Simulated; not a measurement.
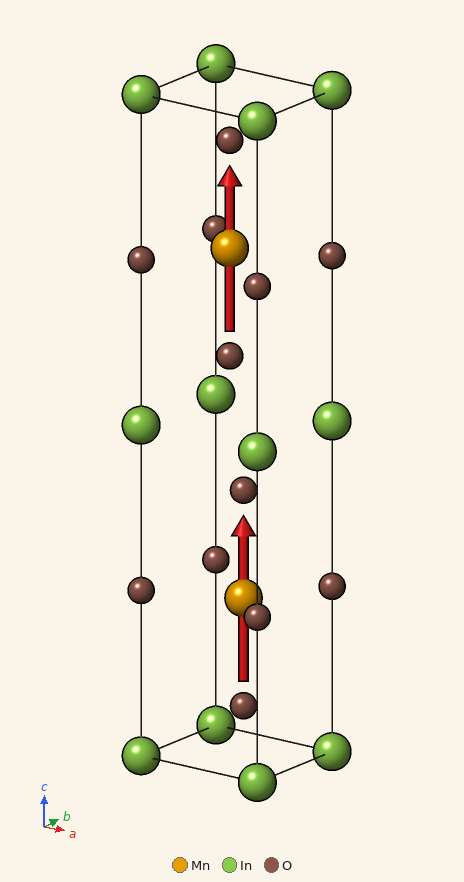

Spheres-only drawing of the structure, looking slightly off an axis. The frame is the simulation cell; atoms at its boundary are shown with their periodic copies. Arrows are the site magnetic moments above 0.25 μB (those induced on non-metal atoms are left out); longer means larger, and red and blue are up and down (without spin-orbit coupling the axis itself is arbitrary).

This is the state reached for MnInO₃. The calculation used an electronic-structure code, DFT PBEsol, scalar-relativistic, plane waves, PAW, with a cutoff energy of 420 eV, k-mesh 12×12×4, Gaussian smearing of 0.1 eV, collinear spins.

Q: Classify the order and state the moments.

A: Ferromagnetic (within this cell). Site moments: 2 Mn +3.0 μB. The net spin moment of the whole cell is 7.5 μB, including what lies between the atoms and on sites without an arrow.

Starting structure: a structure listed in the Materials Project. The geometry is the end of a relaxation with DFT PBEsol, scalar-relativistic, plane waves, PAW.

Timing: the PBEsol cell relaxation behind this (10 atoms in its input) took 7.9 min of wall time on one thread of Arm Neoverse V1, with a peak memory of 0.81 GiB. The host was shared with other jobs. The program was a development build.
